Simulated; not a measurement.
MnAu: several calculations on one system

### Relaxation

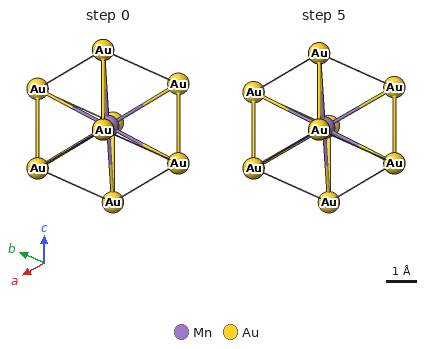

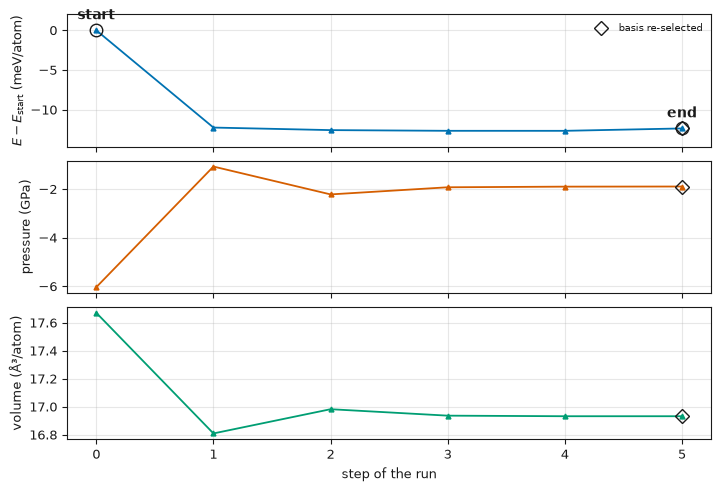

First and last geometry of a relaxation of solid MnAu (set up in P4/mmm), with the history of the run. A ball-and-stick model of the cell of the calculation, seen from a free direction.

Case: biaxial strain in the a-b plane of +4.5 %; c and atoms relaxed.

Level of theory: DFT PBE, scalar-relativistic, plane waves, PAW. Set-up: plane-wave cutoff 420 eV; k-point mesh 14 × 14 × 14; occupations gaussian; smearing width 0.1 eV; collinear spin; cell relaxed at fixed a, b, gamma; force threshold 0.008 eV/Å; at most 40 steps.

Q: What do the curves and the structures tell?

A: It converged. The atoms keep their places relative to the cell (all moves are under 0.005 Å). The volume changes by −4.2 %, with a = b unchanged at 3.361 Å, c 3.129 → 2.998 Å (−4.2 %). Some distances before and after: Au–Au 3.129 → 2.998 Å, Mn–Mn 3.129 → 2.998 Å, Au–Mn 2.845 → 2.810 Å. The space group stays P4/mmm (No. 123). Over 4 accepted moves (5 points after the start) the energy falls by 12.3 meV per atom. All forces vanish by symmetry, so only the cell relaxes. Pressure: −6.03 GPa at the start and −1.89 GPa at the end. The SCF was repeated once at an unchanged geometry on a basis and grid sized afresh for the cell, which shifted the energy by 0.3 meV per atom at most. The run took of the order of 70 core-seconds on a shared host.

```json
{"step": "0", "E − E(0), meV/atom": "0.00", "pressure, GPa": "-6.03", "volume, Å³/atom": "17.671", "note": ""}
{"step": "1", "E − E(0), meV/atom": "-12.24", "pressure, GPa": "-1.07", "volume, Å³/atom": "16.809", "note": ""}
{"step": "2", "E − E(0), meV/atom": "-12.56", "pressure, GPa": "-2.22", "volume, Å³/atom": "16.983", "note": ""}
{"step": "3", "E − E(0), meV/atom": "-12.65", "pressure, GPa": "-1.92", "volume, Å³/atom": "16.936", "note": ""}
{"step": "4", "E − E(0), meV/atom": "-12.65", "pressure, GPa": "-1.90", "volume, Å³/atom": "16.932", "note": ""}
{"step": "5", "E − E(0), meV/atom": "-12.35", "pressure, GPa": "-1.89", "volume, Å³/atom": "16.932", "note": "same geometry, new basis"}
```

### Relaxation

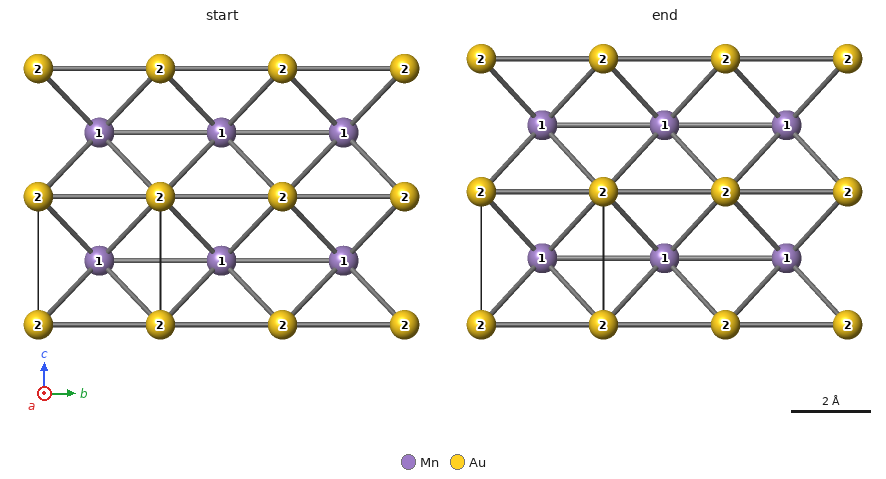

The structure of crystalline MnAu (set up in P4/mmm) before (left) and after (right) a relaxation, at one scale.

Style: ball-and-stick. Shown: the cell of the calculation, repeated 1 × 3 × 2 with one cell outlined, along the a axis.

Case: biaxial strain in the a-b plane of -3.0 %; c and atoms relaxed.

All numbers below come from DFT PBE, scalar-relativistic, plane waves, PAW. Settings: plane-wave cutoff 420 eV; k-point mesh 14 × 14 × 14; occupations gaussian; smearing width 0.1 eV; collinear spin; cell relaxed at fixed a, b, gamma; force threshold 0.008 eV/Å; at most 40 steps.

Describe what moved and what it gained.

Over 3 accepted moves (4 points after the start) the energy falls by 9.1 meV per atom. All forces vanish by symmetry, so only the cell relaxes. Pressure: 5.35 GPa at the start and 0.71 GPa at the end. The SCF was repeated once at an unchanged geometry on a basis and grid sized afresh for the cell, which shifted the energy by 0.3 meV per atom at most. The atoms keep their places relative to the cell (all moves are under 0.005 Å). Cell: a = b unchanged at 3.120 Å, c 3.274 → 3.399 Å (+3.8 %). Volume +3.8 %. Near-neighbour distances that change, for instance: Mn1–Au2 2.747 → 2.785 Å. The space group stays P4/mmm (No. 123). The run took roughly 60 core-seconds on a shared host.

### A change

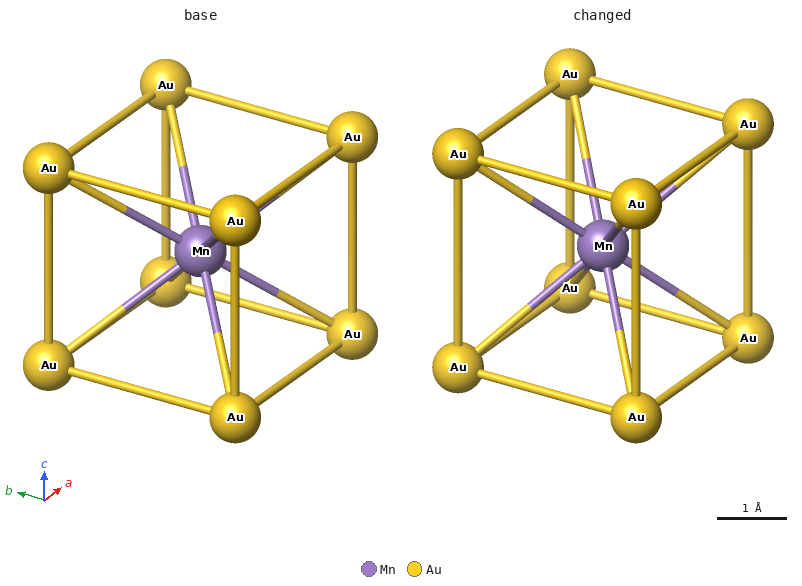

Left: a crystal of MnAu (set up in Pm-3m). Right: the same structure after one change, at the same scale. Style: ball-and-stick. Shown: the cell of the calculation, from a free direction.

The calculation used DFT PBE, scalar-relativistic, plane waves, PAW. Settings: plane-wave cutoff 420 eV; k-point mesh 14 × 14 × 14; occupations gaussian; smearing width 0.1 eV; collinear spin.

What distinguishes the right structure from the left one?

Answer. Biaxial strain in the a–b plane, −4.5 %, is applied. The c axis and the atoms are relaxed.

What does the change do?

Answer. Energy change: +9.2 meV per atom. The pressure goes from 0.0 to 1.1 GPa. The principal stresses (compression positive) are 0.0 GPa along c and 1.7 GPa across it. The absolute magnetisation per cell goes from 4.29 to 4.26 μB (net moment 4.14 and 4.11 μB). The drawn cell changes as follows: a = b 3.216 → 3.071 Å (−4.5 %), c 3.216 → 3.488 Å (+8.5 %); the volume changes by −1.1 %. No atom moves by more than 0.005 Å relative to the cell. Near-neighbour distances before and after: Mn–Mn 3.216 → 3.071 to 3.488 Å, Au–Au 3.216 → 3.071 to 3.488 Å. The space group (tolerance 0.01 Å) goes from Pm-3m (No. 221) to P4/mmm (No. 123).

### Series

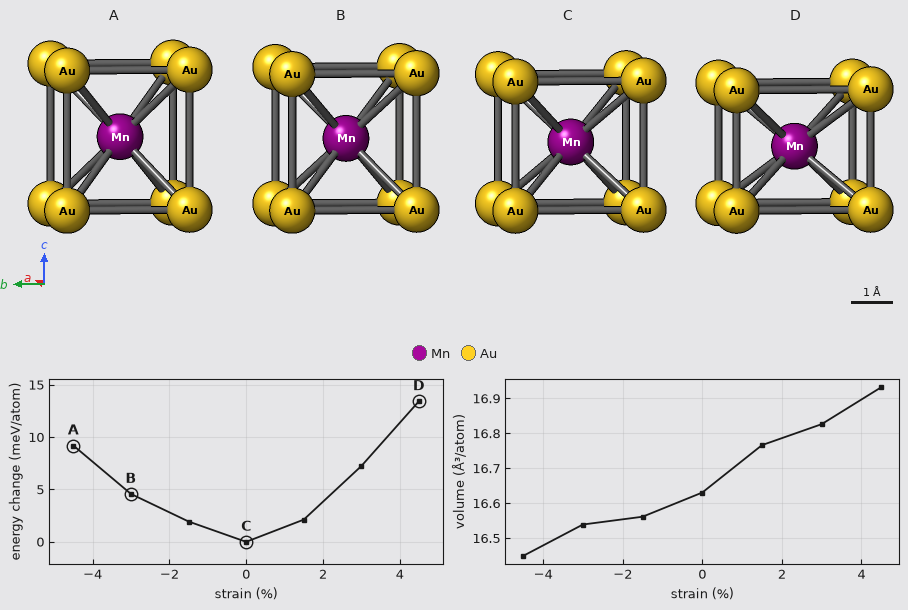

Members of a series of calculations on crystalline MnAu (set up in Pm-3m), marked on the first curve. Style: ball-and-stick. Shown: the cell of the calculation, from a free direction.

Level of theory: DFT PBE, scalar-relativistic, plane waves, PAW. (plane-wave cutoff 420 eV; k-point mesh 14 × 14 × 14; occupations gaussian; smearing width 0.1 eV; collinear spin)

Describe the series.

Answer. Biaxial strain in the a–b plane, c and atoms relaxed. A (strain −4.5 %): energy change 9.2 meV/atom, volume 16.45 Å³ per atom. B (strain −3.0 %): energy change 4.6 meV/atom, volume 16.54 Å³ per atom. C (strain 0.0 %): energy change 0.0 meV/atom, volume 16.63 Å³ per atom. D (strain 4.5 %): energy change 13.4 meV/atom, volume 16.93 Å³ per atom. The rest compares A with D. The volume changes by +2.9 %, with a = b 3.071 → 3.361 Å (+9.4 %), c 3.488 → 2.998 Å (−14.0 %). Near-neighbour distances before and after: Mn–Mn 3.488 → 2.998 Å, Au–Au 3.488 → 2.998 Å, Mn–Mn 3.071 → 3.361 Å.
